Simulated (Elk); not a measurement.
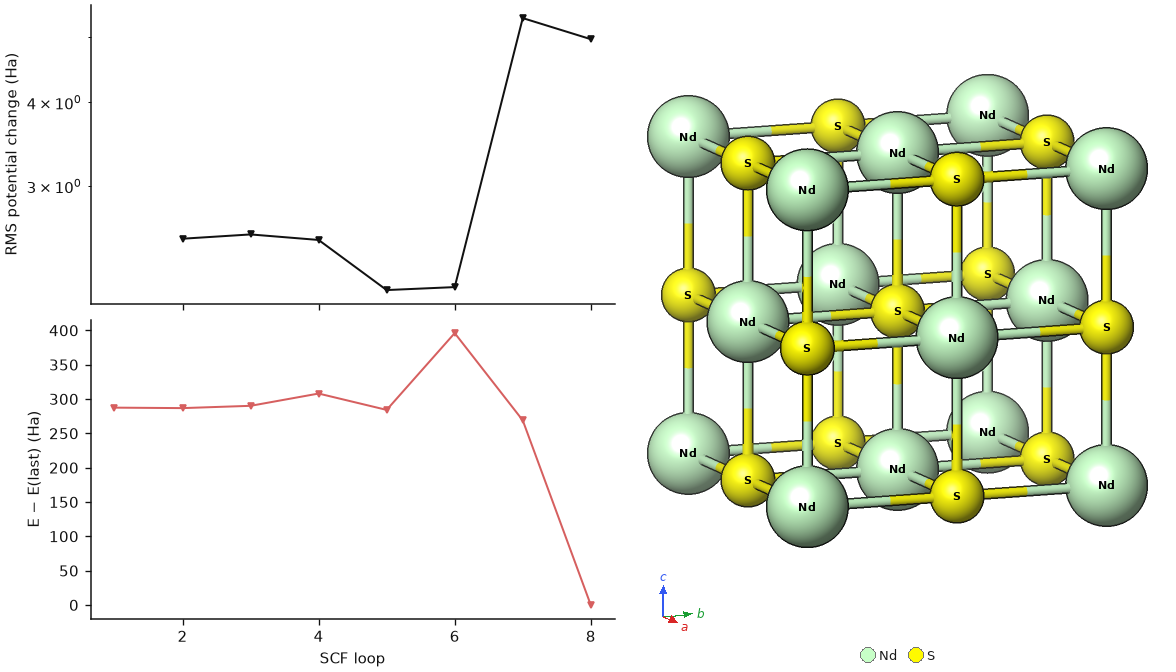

Beside the plot: the structure in its conventional cell.

The plot shows the SCF loops of a calculation: RMS potential change, total energy less its last value. The target for the potential change is 10⁻⁶ Ha, and the program also tests an averaged energy change.

Program: Elk.

```
tasks
  0
  110
  115
  15

xctype
  20

rgkmax
  8.0

gmaxvr
  16.0

lmaxapw
  10

lmaxo
  7

lmaxi
  3

nrmtscf
  2.0

nempty
  10

epspot
  1e-06

epsengy
  1e-05

maxscl
  120

hmaxvr
  6.0

lradstp
  4

swidth
  0.002

reducebf
  0.5

spinpol
  .true.

cmagz
  .true.

tforce
  .true.

spinorb
  .true.

sppath
  './'

avec
  0.00000000000 5.43578927538 5.43578927538
  5.43578927538 0.00000000000 5.43578927538
  5.43578927538 5.43578927538 0.00000000000

atoms
  2
  'Nd.in'
  1
  0.000000000000 0.000000000000 0.000000000000   0.000 0.000 -0.500
  'S.in'
  1
  0.500000000000 0.500000000000 0.500000000000   0.000 0.000 0.000

ngridk
  10 10 10

dft+u
  1 1
  1 3 0.220496 0.022050
```

Launched with:
```bash
OMP_NUM_THREADS=1 elk
```

Question: How did this run end?

Answer: It did not finish: the time limit cut it off after 8 loops. The potential change never comes down: it stays between about 2.1 and 5.

Run time: the Elk run behind this (2 atoms in its input) was stopped at its time limit after 3.6 min of wall time on one thread (processor not recorded).
